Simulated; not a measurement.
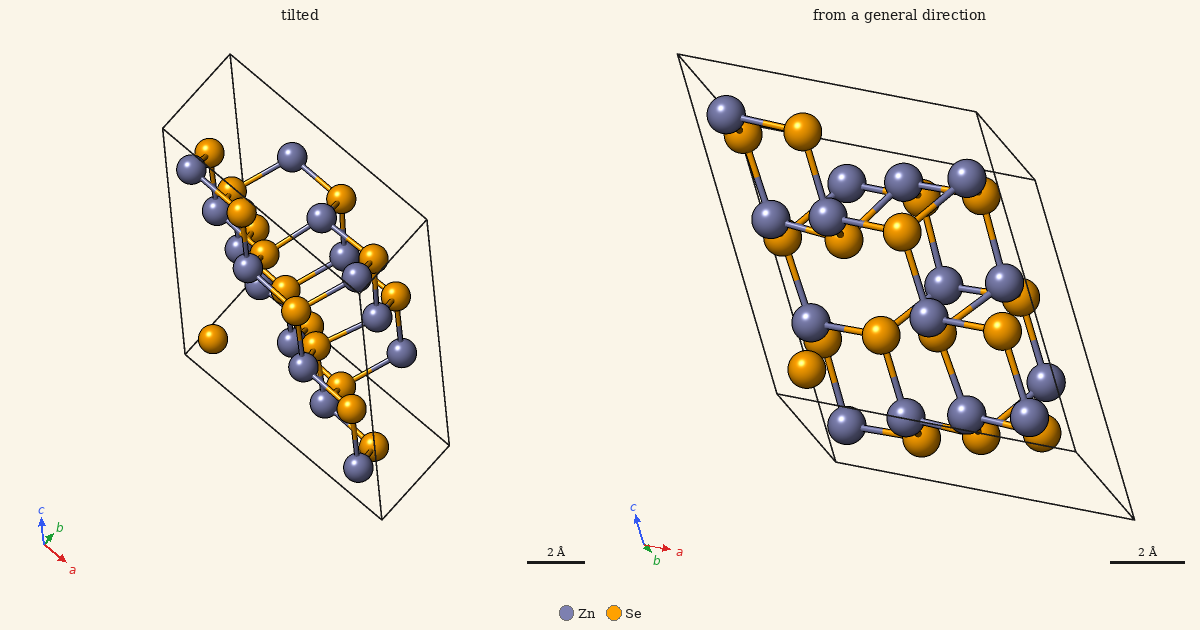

Ball-and-stick drawing of the structure, looking slightly off an axis and from a general direction. The outline marks the supercell. The host is ZnSe, in a cell of 32 sites, and the cell carries a charge of -2.

### What imperfection does the supercell contain?

A zinc vacancy. Around the empty site lie four Se at about 2.3 Å.

Computational set-up: DFT PBEsol, scalar-relativistic, plane waves, PAW, an energy cutoff of 420 eV, the zone sampled with 2×2×2 points, Gaussian smearing of 0.01 eV, collinear spins.

### Does the defect carry a magnetic moment?

No net moment in this solution.

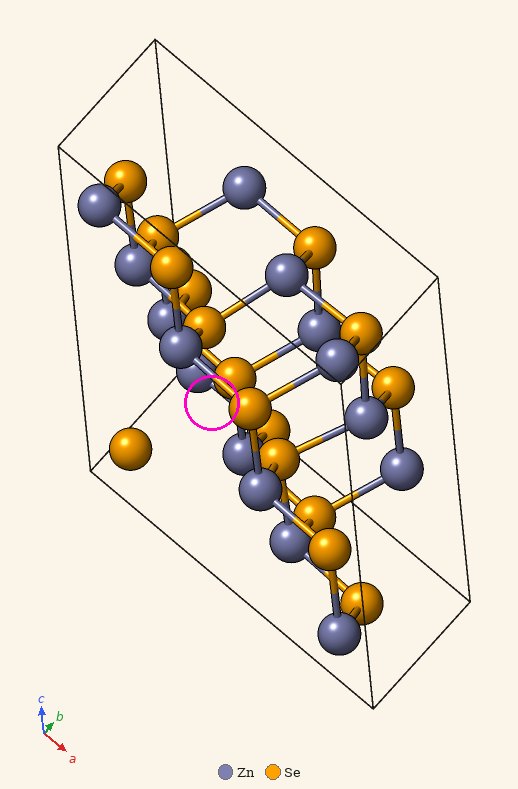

The same cell with a ring at the defect's site.

The atoms were relaxed in the host's cell with DFT PBEsol, scalar-relativistic, plane waves, PAW.

Timing: the PBEsol relaxation behind this (31 atoms in its input) took 57 s (wall time) on 4 threads of AMD EPYC 9R45 (Zen 5), with a peak memory of 3.9 GiB. The machine was shared, and the program was a development build.
